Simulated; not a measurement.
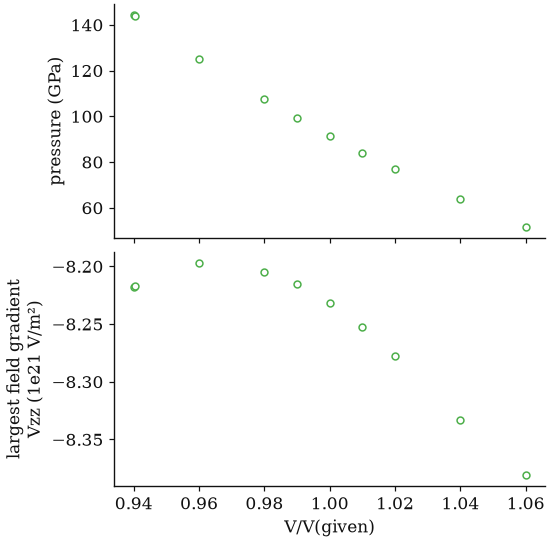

The picture above shows the pressure and largest field gradient Vzz against V/V(given) for Re, space group P6_3/mmc (No. 194).

Cell as given: a = 2.603 Å, b = 2.603 Å, c = 4.162 Å, α = 90.00°, β = 90.00°, γ = 120.00°; 2 atoms.

Computed with an electronic-structure code: periodic Kohn-Sham DFT of a crystal at fixed atoms, scaled to the stated factor times the given cell; pressure positive in compression. Level: LDA.

method frozen-core PAW; relativity scalar; k mesh 14×14×8; occupations Fermi–Dirac; smearing width 0.05 eV; wave cutoff 420 eV; PAW set soft_2.

V(given) is 12.21 Å³/atom.

Give the values behind the plot as a table.

| V/V(given) | pressure (GPa) | largest field gradient Vzz (1e21 V/m²) |
| --- | --- | --- |
| 0.9400 | 144.3 | −8.218 |
| 0.9405 | 143.8 | −8.217 |
| 0.9600 | 125.1 | −8.197 |
| 0.9800 | 107.6 | −8.205 |
| 0.9900 | 99.4 | −8.215 |
| 1.0000 | 91.6 | −8.232 |
| 1.0100 | 84.1 | −8.253 |
| 1.0200 | 77.0 | −8.278 |
| 1.0400 | 63.7 | −8.333 |
| 1.0600 | 51.5 | −8.381 |

Keep in mind: PAW files made with PBE; cell far from its zero-pressure volume; field gradient without spin-orbit coupling on heavy atoms; no gap: field gradients move with the k mesh; no spin-orbit coupling on heavy atoms; the volumes run don't bracket the minimum of the energy, so any equilibrium value is extrapolated; the atomic fractions, and in a volume scan the shape, are frozen while scaling, which makes layered, chain and framework solids too stiff.

Cost: 10 timed runs behind this (inputs of 2 atoms) needed 2.8 to 21 s of wall time each (median 2.9 s), on one thread of Intel Xeon Platinum 8488C (Sapphire Rapids). Launch command: `dft run input.yaml --threads 1 --pin off --max-ram 3072MiB --backend cpu --events-out ev --progress --plain --runs-dir out`. The hosts were shared with other jobs. The program was a development build.
